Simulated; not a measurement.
Start from this file.

```yaml
crystal:
  lattice:
    - [4.59681, 0.00000, 0.00000]
    - [0.00000, 4.59681, 0.00000]
    - [0.00000, 0.00000, 2.95352]
  atoms:
    - { symbol: Ti, position: [0.00000, 0.00000, 0.00000] }
    - { symbol: Ti, position: [0.50000, 0.50000, 0.50000] }
    - { symbol: O, position: [0.19541, 0.19541, 0.50000] }
    - { symbol: O, position: [0.30459, 0.69541, 0.00000] }
    - { symbol: O, position: [0.69541, 0.30459, 0.00000] }
    - { symbol: O, position: [0.80459, 0.80459, 0.50000] }
```

Q: What would you see if this were drawn?

A: Formula: TiO2. Its lattice is primitive tetragonal, its space group P4_2/mnm (No. 136). The arrangement is known as rutile. Counting shared atoms by their share gives 2 Ti, 4 O, or 6 atoms. The neighbours of Ti are six O in a distorted octahedral arrangement at 1.95 to 1.98 Å. The neighbours of O are three Ti at 1.95 to 1.98 Å. Some metal-metal contacts may not be counted. The bonds build a three-dimensional framework.

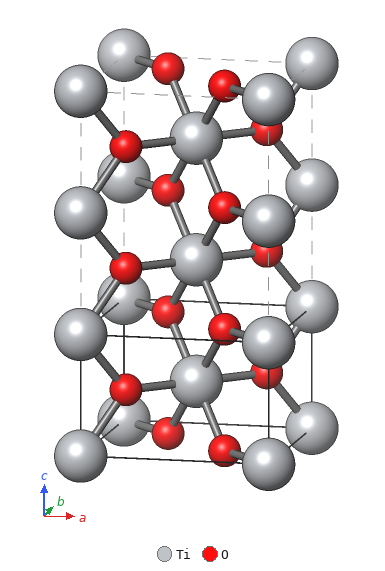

The crystal in a ball-and-stick representation, seen slightly off an axis. The picture spans 1×1×3 cells, one conventional unit cell being drawn with solid lines. Colours: titanium light grey, oxygen red.

The cell started as a structure listed in the Materials Project. Earlier steps of the study, as a rule a relaxation of our own, may have changed the cell and positions, so they can lie some per cent off the listed ones. It was run through an electronic-structure code as a DFT input.

Cost: the PBE0 single point behind this (12 atoms in its input) took 67 s on one NVIDIA H100 GPU, with 2 threads of AMD EPYC 7R13 (Zen 3). The host was shared with other jobs. The program was a development build.
